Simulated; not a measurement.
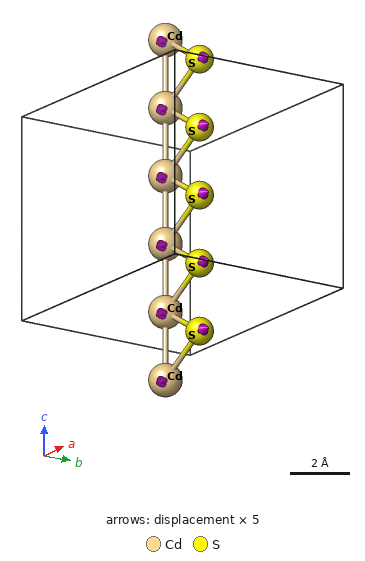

A relaxation of a wire of composition CdS. The starting structure is drawn; purple arrows show the displacements (the part carried along by the change of the cell is left out), 5 times their true length.

A ball-and-stick model of the 3 repeat of the cell, with the vacuum cut short, seen from a free direction.

Case: strip chain of atoms.

Level of theory: DFT PBE, scalar-relativistic, plane waves, PAW. (plane-wave cutoff 420 eV; k-point mesh 1 × 1 × 26; occupations gaussian; smearing width 0.05 eV; collinear spin; cell relaxed at fixed a, b, alpha, beta, gamma; force threshold 0.01 eV/Å; at most 45 steps)

> What happened in the run?

The largest moves relative to the structure's centre, 0.12 Å, are those of Cd and S atoms. Largest moves by element: Cd 0.12 Å, S 0.12 Å. Along the periodic axis the drawn cell goes c 7.345 → 7.898 Å (+7.5 %). Among the contacts that change: Cd–S 2.412 → 2.658 Å, Cd–Cd 2.448 → 2.633 Å. After 4 accepted moves (5 points after the start) the energy has fallen by 0.493 eV per cell of the calculation. Largest force component: 2.3 eV/Å at the start, 0.0019 eV/Å at the end. At 1 point the geometry stayed and the basis and grid were re-selected for the new cell (energy shift of 0.7 meV per cell of the calculation at most each time).

Limits of the set-up: the k-point mesh may be coarse for a cell with partly filled bands.

Timing: a run of the PBE cell relaxation behind this (2 atoms in its input) took 63 s on 2 threads of Arm Neoverse V2. Launch command: `dft run input.yaml --threads 2 --pin off --max-ram 5120MiB --backend cpu --events-out ev --progress --plain --runs-dir out`. The host was shared, so the time is rough. The program was a development build.
